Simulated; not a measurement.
## CdAu (Pmma): the states at the Fermi level

Input

```yaml
crystal:
  lattice:
    - [4.7645, 0.0, 0.0]
    - [0.0, 3.154, 0.0]
    - [0.0, 0.0, 4.8644]
  atoms:
    - { symbol: Cd, position: [0.25, 0.0, 0.312] }
    - { symbol: Cd, position: [0.75, 0.0, 0.688] }
    - { symbol: Au, position: [0.25, 0.5, 0.812] }
    - { symbol: Au, position: [0.75, 0.5, 0.188] }
basis:
  ecutwfc: 420
kpoints:
  mp_grid: { grid: [8, 12, 8] }
hamiltonian:
  xc: pbe
scf:
  occupations: { method: gaussian, width: 0.05 }
output:
  forces: true
  eigenvalues: true
  eigenstates:
    nscf_kmesh: { grid: [16, 26, 16] }
    top_band: c6
    de_dk: true
    localisation: true
  stress: true
checkpoint:
  write: ck
  compress: false
  write_wavefunctions: false
  write_every: 100000
```

Run with:

```sh
dft run input.yaml --threads 1 --pin off --max-ram 3072MiB --backend cpu --events-out ev --progress --plain --runs-dir out
```

Computed with DFT PBE, scalar-relativistic, plane waves, PAW; levels and slopes on a dense k mesh at the converged density. No spin polarisation. Mesh 16×26×16, interpolated with the band slopes. The geometry was not relaxed (residual pressure 7 GPa).

Part 1: The sheets

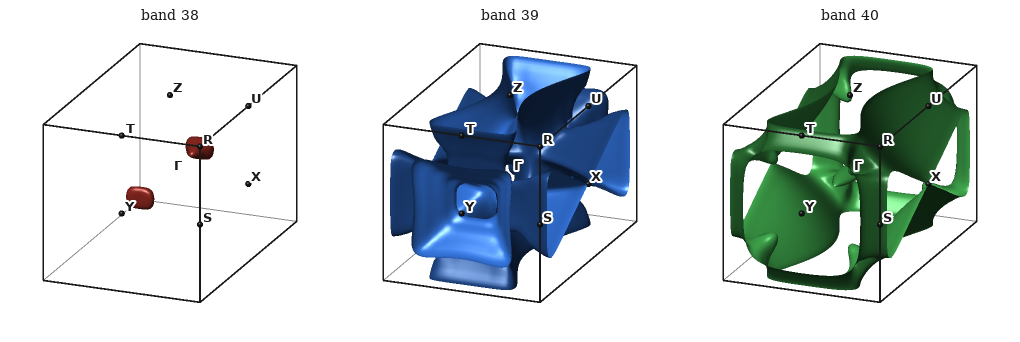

Computed Fermi surface of this crystal. Each panel holds one band. The brighter face of a sheet looks towards empty states.

**Describe the Fermi surface sheet by sheet.**

Three bands cross the Fermi level; this is a three-dimensional metal.

Band 38: two hole pockets on the Y–Γ line, no more than about three mesh steps wide (each 0.11 % of the zone).
Band 39: a multiply connected open sheet, with filled and empty regions both running through the repeated zones in all directions (the band is filled at Γ, U, S, T and R and empty at Z and Y).
Band 40: one electron pocket centred at Γ (0.18 % of the zone) and an open network that joins neighbouring zones in all directions (the band is filled at Γ, U, S, T and R and empty at Z and Y).

**What does the calculation give for N(E_F) and the Drude plasma frequency?**

The density of states at the Fermi level is 1.1 states/eV per primitive cell. The intraband plasma frequencies along the cartesian axes x, y and z of the cell as given are 8.6, 7.7 and 7.8 eV.

Part 2: Speeds

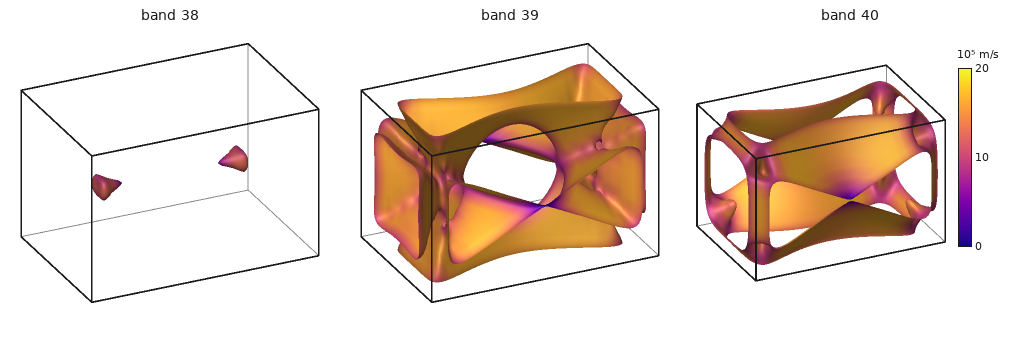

Fermi surface of this crystal, coloured by the Fermi speed.

**How fast are the electrons on each sheet?**

Band 38: 8.4 to 13 × 10⁵ m/s over most of the sheet, 11 × 10⁵ m/s on average over states. Band 39: 10 to 17 × 10⁵ m/s over most of the sheet, 14 × 10⁵ m/s on average over states. Band 40: 7.5 to 17 × 10⁵ m/s over most of the sheet, 13 × 10⁵ m/s on average over states.

**Which of these bands adds most to the density of states at the Fermi level?**

Band 39, with 0.61 of 1.1 states/eV per cell.

Part 3: Cuts and bands

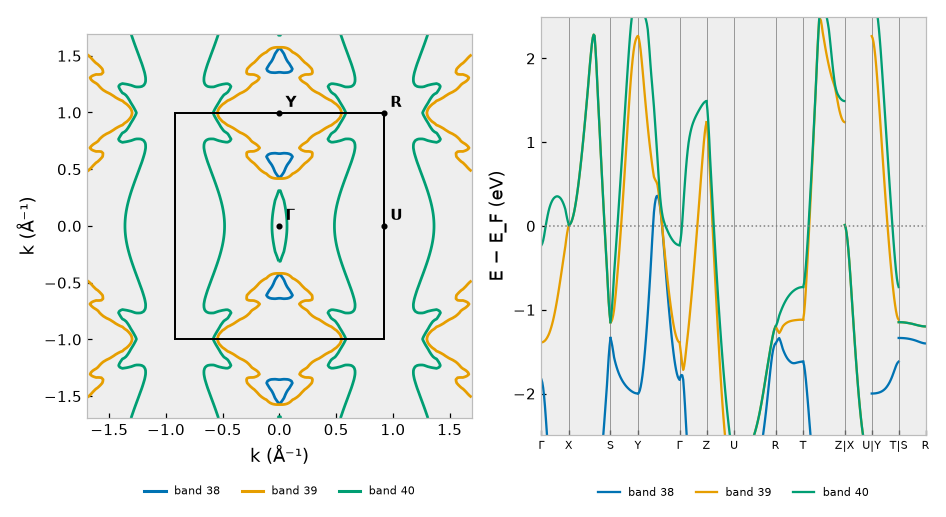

This crystal: cut through the Fermi surface in the plane through Γ, U and Y, and the bands that cross the Fermi level.

**Give each band's level at the labelled points, in eV from the Fermi level.**

```csv
band,Γ,X,Z,U,Y,S
band 38,−1.83,below,below,below,−2.00,−1.34
band 39,−1.39,+0.01,+1.24,below,+2.27,−1.15
band 40,−0.23,+0.01,+1.49,below,above,−1.15
```

Negative values are filled states; "above" and "below" lie outside the plotted window.

Spin-orbit coupling is left out; with Cd and Au it can split, shift or remove sheets. Necks and pockets thinner than about two mesh steps aren't resolved, so separate pockets may in truth be joined.

Time for the whole run: 3.3 min on 1 thread of Arm Neoverse V1, on a shared host, peak memory 1.7 GiB.
